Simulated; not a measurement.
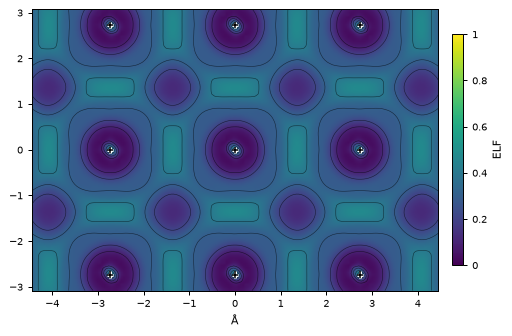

The electron localisation function on a plane through atoms (crosses mark nuclei in the plane).

Level of theory: Kohn-Sham DFT of a periodic cell, r2SCAN, built-in PAW.

Candidates:
A. Ga, a = 2.73 Å, b = 2.73 Å, c = 4.56 Å, α = 90.00°, β = 90.00°, γ = 90.00°. Space group I4/mmm; a cell that goes back to a database of computed crystals (as listed there, or changed since), not necessarily the ambient phase; computed pressure about 3 GPa in this cell.
B. SnO, a = 3.81 Å, b = 3.81 Å, c = 4.89 Å, α = 90.00°, β = 90.00°, γ = 90.00°. Space group P4/nmm; a cell that goes back to a database of computed crystals (as listed there, or changed since), not necessarily the ambient phase.

Question: Which candidate gave the map?

Answer: Candidate A: Ga on the (001) plane of the conventional cell, which holds Ga. Ga–Ga (2.73 Å): the ELF is about 0.50 at the midpoint.

Of two timed runs behind this, the shorter took 3.9 s of wall time and the longer 4 s, on 2 threads of Arm Neoverse V1 or Intel Xeon Platinum 8375C (Ice Lake). Among them: r2SCAN single point, 3.9 s. The hosts were shared, and the program was a development build.
